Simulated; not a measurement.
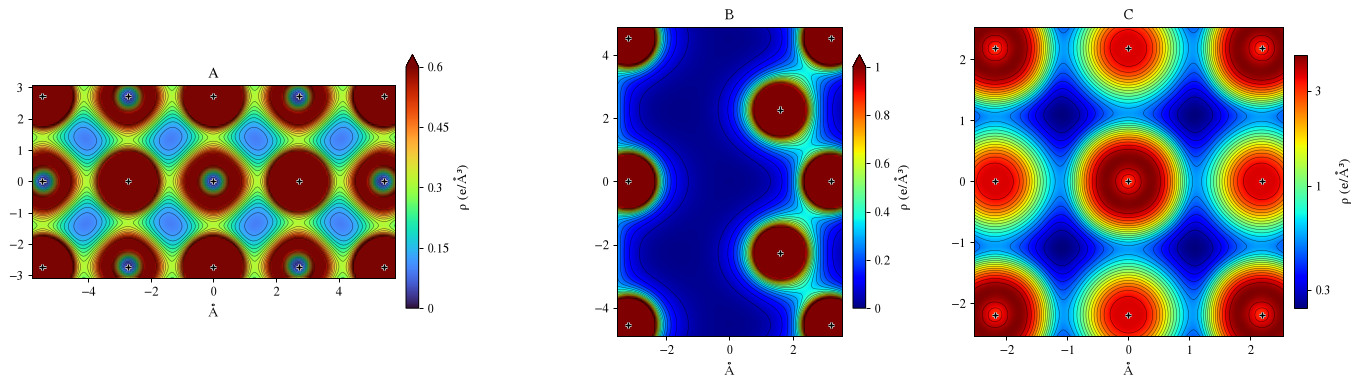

The valence pseudo-density of 3 systems, each on a plane through atoms (crosses mark nuclei in the plane).

The calculation used DFT PBEsol, scalar-relativistic, plane waves, PAW.

System 1: InSb, the (110) plane of the conventional cell. Space group F-43m.

```yaml
crystal:
  lattice:
    - [6.42878, 0.00000, 0.00000]
    - [0.00000, 0.00000, -6.42878]
    - [0.00000, 6.42878, 0.00000]
  atoms:
    - { symbol: In, position: [0.50000, 0.50000, 0.00000] }
    - { symbol: In, position: [0.00000, 0.50000, 0.50000] }
    - { symbol: In, position: [0.00000, 0.00000, 0.00000] }
    - { symbol: In, position: [0.50000, 0.00000, 0.50000] }
    - { symbol: Sb, position: [0.75000, 0.75000, 0.25000] }
    - { symbol: Sb, position: [0.25000, 0.75000, 0.75000] }
    - { symbol: Sb, position: [0.25000, 0.25000, 0.25000] }
    - { symbol: Sb, position: [0.75000, 0.25000, 0.75000] }
```

System 2: InP, the (010) plane of the conventional cell. Space group Fm-3m.

```
In P
1.0
     5.45647    0.00000    0.00000
     0.00000    5.45647    0.00000
     0.00000    0.00000    5.45647
In P
4 4
Direct
  0.00000 0.00000 0.00000
  0.50000 0.50000 0.00000
  0.50000 0.00000 0.50000
  0.00000 0.50000 0.50000
  0.50000 0.00000 0.00000
  0.00000 0.50000 0.00000
  0.00000 0.00000 0.50000
  0.50000 0.50000 0.50000
```

System 3: TaN, the (010) plane of the conventional cell. Space group Fm-3m.

```
Ta N
1.0
     4.37569    0.00000    0.00000
     0.00000    4.37569    0.00000
     0.00000    0.00000    4.37569
Ta N
4 4
Direct
  0.50000 0.00000 0.00000
  0.00000 0.50000 0.00000
  0.00000 0.00000 0.50000
  0.50000 0.50000 0.50000
  0.00000 0.00000 0.00000
  0.50000 0.50000 0.00000
  0.50000 0.00000 0.50000
  0.00000 0.50000 0.50000
```

Match each panel to its system.

Panel A is system 2, InP: the plane holds In and P. In–P (2.73 Å): ρ at the midpoint is about 0.31 e/Å³. Panel B is system 1, InSb: the plane holds In and Sb. In–Sb (2.78 Å): ρ at the midpoint is about 0.37 e/Å³. Panel C is system 3, TaN: the plane holds Ta and N. Ta–N (2.19 Å): the density is about 0.56 e/Å³ at the midpoint.

Run times: 3 timed runs behind this (PBEsol cell relaxation; inputs of 2 atoms) took 15 to 69 s of wall time each, on 1 to 2 threads of Arm Neoverse N1 or Arm Neoverse V1. Launch command of the longest: `dft run input.yaml --threads 1 --pin off --max-ram 3072MiB --backend cpu --events-out ev --progress --plain --runs-dir out`. The hosts were shared, so the times are rough. The program was a development build.
